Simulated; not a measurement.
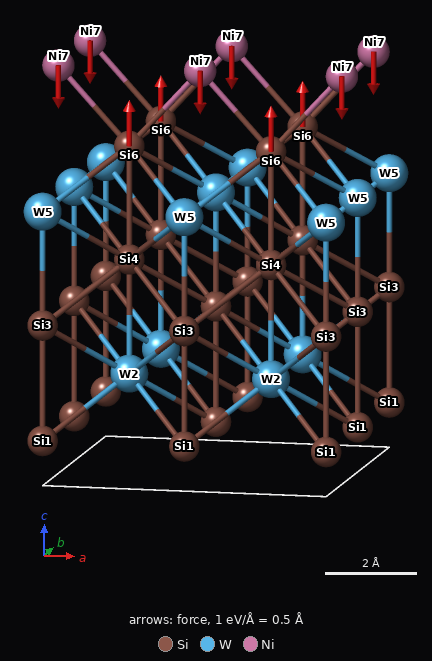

Starting geometry of a slab of composition Si4NiW2 (cut from the I4/mmm phase) with the computed forces as red arrows. A ball-and-stick model of the 2 × 2 repeat of the cell, outlined in the plane, without the vacuum, seen slightly off an axis.

Case: Ni put at a bridge Si-Si site. The slab is the (0 0 1) face of Si2W with Ni on it. 3 atoms are held fixed.

The calculation used DFT PBEsol, scalar-relativistic, plane waves, PAW. (plane-wave cutoff 420 eV; k-point mesh 9 × 9 × 1; occupations gaussian; smearing width 0.1 eV; collinear spin; dipole correction; atoms relaxed in a fixed cell; force threshold 0.03 eV/Å; at most 70 steps)

**Is this structure relaxed? If not, where do the atoms go?**

It isn't relaxed: the largest force vector, on Si6, is 2.06 eV/Å. The final displacements follow the starting forces only in part (cosine between the two patterns 0.74). Over 4 geometry steps the energy falls by 0.394 eV per cell of the calculation. The largest force component left free by the constraints goes from 2.1 to 0.0051 eV/Å. The atom that moves furthest is Ni7 (0.32 Å along the normal (−c)). Largest moves by element: Ni 0.32 Å, Si 0.02 Å, W 0.01 Å. The lattice vectors keep their values. Some distances before and after: Si6–Ni7 2.365 → 2.125 Å, Si4–Si6 2.543 → 2.561 Å, Si3–W5 2.549 → 2.559 Å, W5–Si6 2.590 → 2.597 Å. Bond angles that change, for instance: Si6–Ni7–Si6 85.2° → 97.8°. The program noted that the starting moments weren't kept.

Limits of the set-up: the periodic images lie only 3.2 Å apart, so the values are limited by the cell's size.

Run time: the PBEsol relaxation behind this (7 atoms in its input) took 9.5 min (wall time) on one thread of Intel Xeon Platinum 8175M (Skylake/Cascade Lake), with a peak memory of 0.85 GiB. Command: `dft run input.yaml --threads 1 --pin off --max-ram 2560MiB --backend cpu --events-out ev --progress --plain --runs-dir out`. The host was shared, and the program was a development build.
